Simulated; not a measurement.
System: SiO2.

The calculation's input:

```
crystal:
  lattice:
    - [4.9302242579, 0.0, 0.0]
    - [0.0, 4.9302242579, 0.0]
    - [0.0, 0.0, 7.4276207998]
  atoms:
    - { symbol: Si, position: [0.0, 0.0, 0.0] }
    - { symbol: Si, position: [0.0, 0.5, 0.25] }
    - { symbol: Si, position: [0.5, 0.5, 0.5] }
    - { symbol: Si, position: [0.5, 0.0, 0.75] }
    - { symbol: O, position: [0.0974564812, 0.25, 0.125] }
    - { symbol: O, position: [0.25, 0.5974564812, 0.375] }
    - { symbol: O, position: [0.75, 0.4025435188, 0.375] }
    - { symbol: O, position: [0.9025435188, 0.75, 0.125] }
    - { symbol: O, position: [0.5974564812, 0.75, 0.625] }
    - { symbol: O, position: [0.75, 0.0974564812, 0.875] }
    - { symbol: O, position: [0.25, 0.9025435188, 0.875] }
    - { symbol: O, position: [0.4025435188, 0.25, 0.625] }
basis:
  ecutwfc: 500
kpoints:
  mp_grid: { grid: [6, 6, 4] }
hamiltonian:
  xc: r2scan
scf:
  occupations: { method: gaussian, width: 0.02 }
output:
  forces: true
  stress: true
  eigenvalues: true
  write_density: true
  write_potential: true
  elf: true
  volumetric_format: npy
relax:
  adjacent_minimum: "off"
  f_tol: 0.008
  max_steps: 40
  cell: { stress_tol: 0.015, fix: [c, angles] }
```

Command:

```sh
dft run input.yaml --threads 1 --pin off --max-ram 2560MiB --backend cpu --events-out ev --progress --plain --runs-dir out
```

Below, planes, directions and counts refer to the conventional cell (a = 4.92 Å, b = 4.92 Å, c = 7.43 Å, α = 90.00°, β = 90.00°, γ = 90.00°).

The fields are those of the run's last geometry, not of the input's.

Space group I-42d; a structure from a database of computed crystals, not necessarily the ambient phase; changed on purpose from its base cell (uniaxial strain along c, a, b and atoms relaxed: +1.5 %).

These are results of an electronic-structure code, DFT r2SCAN, scalar-relativistic, plane waves, PAW, not measurements.

**What can the converged valence pseudo-density and electron localisation function tell about the bonding?**

Si–O (1.61 Å): the density is about 1.3 e/Å³ at the midpoint; the ELF peaks at about 0.85 between the atoms, as expected for a short, strongly polar bond.

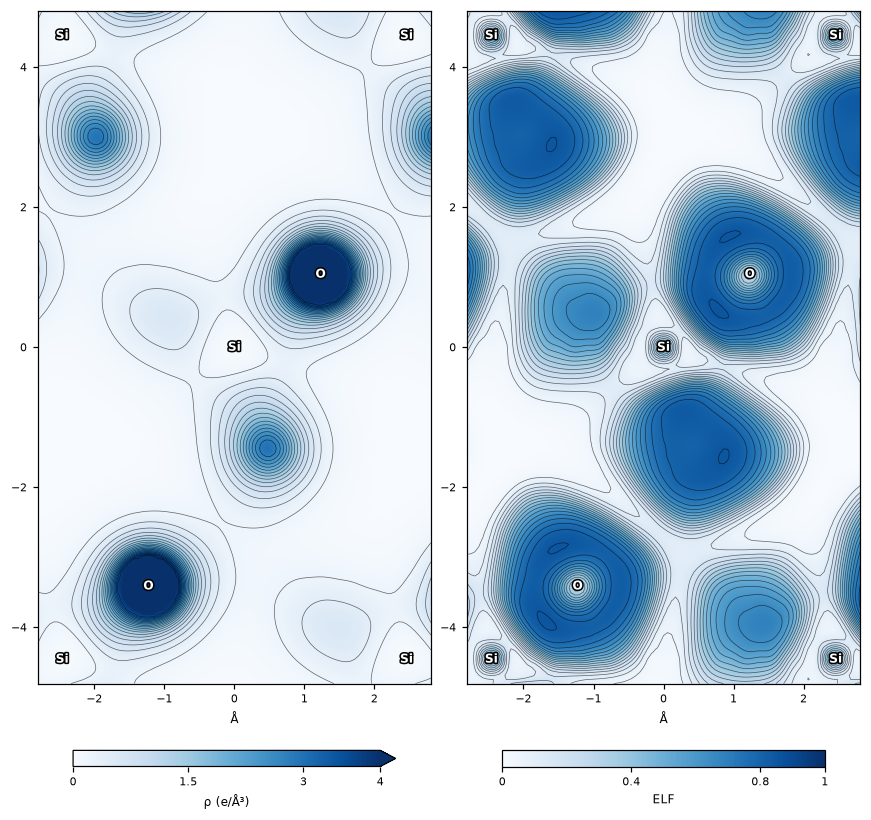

Computed valence pseudo-density and electron localisation function on the (101̄) plane of the conventional cell, in this order. Atoms just off the plane (O, 0.5 Å away) can leave unmarked features too.

In a PAW calculation such maps are meaningful between the atoms, not at the nuclei.

Timing: the r2SCAN cell relaxation behind this (12 atoms in its input) took 2.6 min (wall time) on one thread of Arm Neoverse V2, with a peak memory of 0.74 GiB. The host was shared, so the time is rough. The program was a development build.
